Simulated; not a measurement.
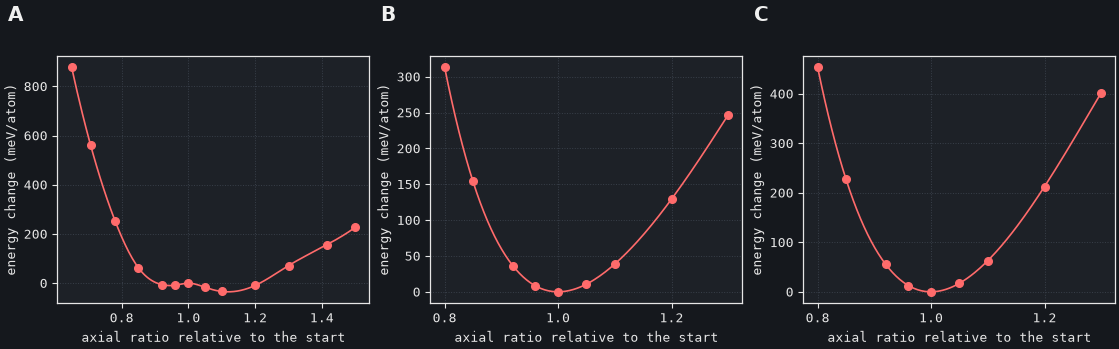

Each panel shows the energy change against relative axial ratio for one of these solids: CdTe, P6_3mc (No. 186), 36.3 Å³/atom, path axial; Ga₂AsP, R3m (No. 160), 21.5 Å³/atom, path axial; TaRu, Pm-3m (No. 221), 16.2 Å³/atom, path tetragonal.

Method: deformation of a crystal at fixed volume, lengths along the axis scaled against those across it, fractional coordinates fixed, by plane-wave density functional theory with PAW datasets, free energies less that of the undisturbed cell, pressure positive in compression; scalar-relativistic. Level: PBE, no spin polarisation.

Match the panels to the solids.

A is TaRu (energy change from −34 meV/atom to 877 meV/atom); B is CdTe (energy change from 0 meV/atom to 313 meV/atom); C is Ga₂AsP (energy change from 0 meV/atom to 454 meV/atom).

For CdTe, limits of the calculation: the atomic fractions, and in a volume scan the shape, are frozen while scaling, which makes layered, chain and framework solids too stiff.

For Ga₂AsP, limits of the calculation: coarse k mesh; cutoff under the advised one; gap closes along the scan on a mesh chosen for the insulator; reference crystal is not relaxed; the atomic fractions, and in a volume scan the shape, are frozen while scaling, which makes layered, chain and framework solids too stiff.

For TaRu, limits of the calculation: narrow smearing for a metal; reference crystal is not relaxed.

Run times: 31 of the runs behind this (PBE single point; inputs of 2 to 4 atoms) took 2.6 to 14 s of wall time each (median 8.3 s), on one thread of various Intel Xeon processors. Launch command: `dft run input.yaml --threads 1 --pin off --max-ram 2560MiB --backend cpu --events-out ev --progress --plain --runs-dir out`. The hosts were shared, and the program was a development build.
